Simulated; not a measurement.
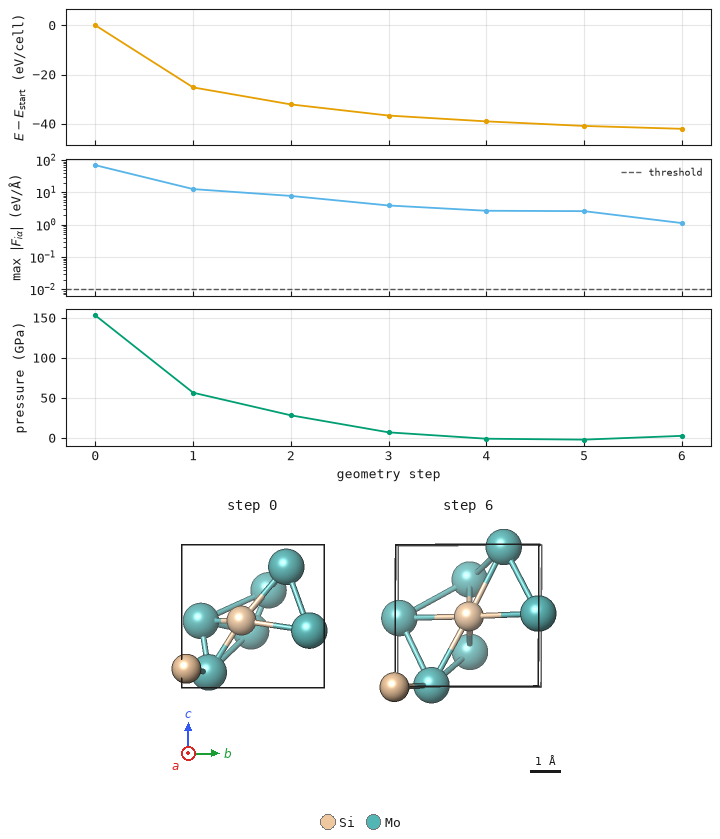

First and last geometry of a relaxation of crystalline SiMo$_{3}$ (set up in P1), with the history of the run. The picture is a ball-and-stick view of the cell of the calculation, seen along the a axis.

Case: all atoms moved at random, sigma 0.4 Å for each component; relaxed back.

The calculation used an electronic-structure code, DFT PBEsol, scalar-relativistic, plane waves, PAW. (plane-wave cutoff 420 eV; k-point mesh 8 × 8 × 8; occupations gaussian; smearing width 0.15 eV; no spin polarisation; cell and atoms relaxed; force threshold 0.01 eV/Å; at most 80 steps)

**Did the run converge, and what did it change?**

The run was cut off at its time limit before the relaxation converged, so the last structure is only a point on the way. The energy falls by 42.071 eV per cell of the calculation in 6 geometry steps. The largest force component goes from 70 to 1.1 eV/Å. Pressure: 153.00 GPa at the start and 2.64 GPa at the end. The atom that moves furthest relative to the cell is a Mo atom (0.86 Å along [1 1 1]). By element the largest moves are Mo 0.86 Å, Si 0.76 Å. The volume changes by −0.6 %, with a 4.862 → 4.842 Å (−0.4 %), b 4.862 → 4.885 Å (+0.5 %), c 4.862 → 4.835 Å (−0.5 %), α 90.0° → 89.5°, β 90.0° → 89.2°, γ 90.0° → 92.2°. Near-neighbour distances that change, for instance: Mo–Mo 4.206 → 2.981 Å, Mo–Si 3.851 → 2.636 Å, Mo–Mo 4.119 → 2.962 Å, Mo–Mo 3.518 → 2.370 Å. New near contacts form, among them: Mo–Mo (3.42 → 2.38 Å), Mo–Mo (3.52 → 2.37 Å), Mo–Si (3.85 → 2.64 Å). Near contacts open, among them: Mo–Mo (2.25 → 3.01 Å), Mo–Mo (2.27 → 2.96 Å). The space group stays P1 (No. 1). Cost: 12 min on 2 threads of Arm Neoverse V2, with other jobs on the host, peak memory 1.3 GiB.

| step | E − E(0), meV/atom | largest force component, eV/Å | pressure, GPa | volume, Å³/atom |
| --- | --- | --- | --- | --- |
| 0 | 0.00 | 69.7070 | 153.00 | 14.363 |
| 1 | -3154.48 | 12.6971 | 56.51 | 15.161 |
| 2 | -4018.79 | 7.8026 | 28.27 | 15.421 |
| 3 | -4585.31 | 3.9481 | 7.01 | 15.523 |
| 4 | -4880.65 | 2.7112 | -0.94 | 15.252 |
| 5 | -5112.54 | 2.6363 | -2.07 | 14.789 |
| 6 | -5258.88 | 1.1269 | 2.64 | 14.283 |
